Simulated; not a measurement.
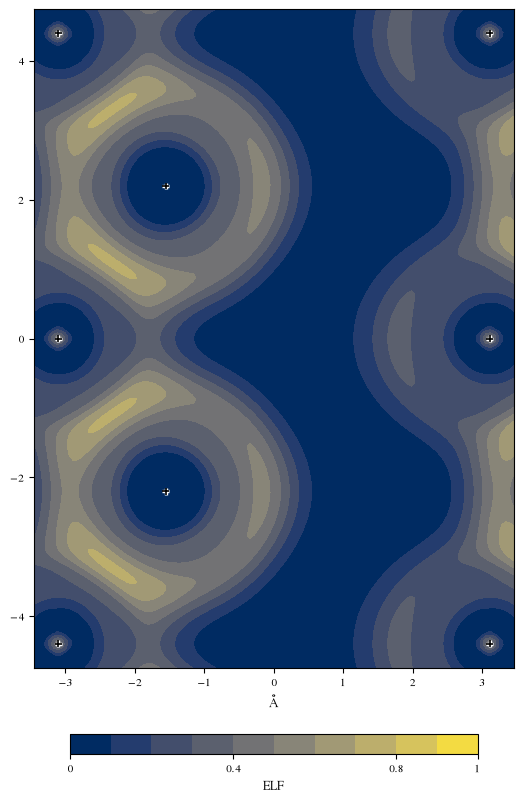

The electron localisation function on a plane through atoms (crosses mark nuclei in the plane).

The calculation used DFT PBE, scalar-relativistic, plane waves, PAW.

Candidates:
A. NaSn8S8 (cell charge +1, with a compensating background) (cell with a defect), a = 6.00 Å, b = 6.00 Å, c = 11.45 Å, α = 90.00°, β = 90.00°, γ = 95.86°. 
B. Mo2N, a = 4.25 Å, b = 4.25 Å, c = 8.03 Å, α = 90.00°, β = 90.00°, γ = 90.00°. Space group I4₁/amd; computed without spin polarisation.
C. GaSb, a = 6.21 Å, b = 6.21 Å, c = 6.21 Å, α = 90.00°, β = 90.00°, γ = 90.00°. Space group F-43m.

**Which system is this?**

Candidate C: GaSb on the (101) plane of the conventional cell, which holds Ga and Sb. Ga–Sb (2.69 Å): the ELF peaks at about 0.70 between the atoms.

Timing: 3 timed runs behind this (inputs of 2 to 17 atoms) took 9.5 s to 4.3 min of wall time each, on 1 to 4 threads of various AMD EPYC and Arm Neoverse processors. The hosts were shared, and the program was a development build.
